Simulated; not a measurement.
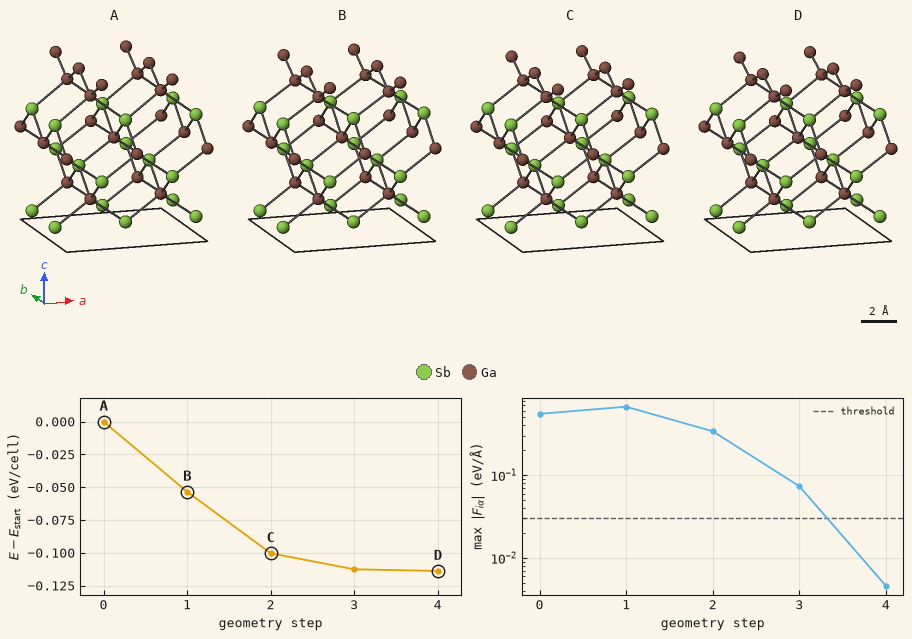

Frames of a constrained relaxation of a slab of composition Ga4Sb3 (cut from the F-43m phase), marked on the history of the run. Style: ball-and-stick. Shown: the 2 × 2 repeat of the cell, outlined in the plane, without the vacuum, slightly off an axis.

Case: Ga put at a bridge Ga-Ga site. The slab is the (1 0 0) face of GaSb with Ga on it. 3 atoms are held fixed.

Computed with DFT PBEsol, scalar-relativistic, plane waves, PAW. Set-up: plane-wave cutoff 420 eV; k-point mesh 7 × 7 × 1; occupations gaussian; smearing width 0.1 eV; no spin polarisation; dipole correction; atoms relaxed in a fixed cell; force threshold 0.03 eV/Å; at most 70 steps.

Describe the path.

Answer. After 4 geometry steps the energy has fallen by 0.114 eV per cell of the calculation. The largest force component left free by the constraints goes from 0.55 to 0.0046 eV/Å. The largest move is that of a Ga atom, 0.34 Å along the normal (−c). Sb stays in place. The cell stays as it was. Some distances before and after: Ga–Ga 2.443 → 2.323 Å, Ga–Sb 2.701 → 2.667 Å, Ga–Sb 2.659 → 2.668 Å, Ga–Sb 2.636 → 2.628 Å. Among the angles between lasting bonds that change: Ga–Ga–Ga 124.4° → 136.9°, Sb–Ga–Ga 106.3° → 102.4°. From step 0 to 1: a Ga atom moves most (0.19 Å), energy −53.4 meV per cell of the calculation. From step 1 to 2: a Ga atom moves most (0.09 Å), energy −46.9 meV per cell of the calculation. From step 2 to 4: a Ga atom moves most (0.06 Å), energy −13.5 meV per cell of the calculation.

Limits of the set-up: the periodic images lie only 4.3 Å apart, so the values are limited by the cell's size.

Run time: the PBEsol relaxation behind this (7 atoms in its input) took 1.7 min of wall time on 2 threads of Intel Xeon Platinum 8488C (Sapphire Rapids), with a peak memory of 0.95 GiB. The command was `dft run input.yaml --threads 2 --pin off --max-ram 5120MiB --backend cpu --events-out ev --progress --plain --runs-dir out`. The host was shared, so the time is rough. The program was a development build.
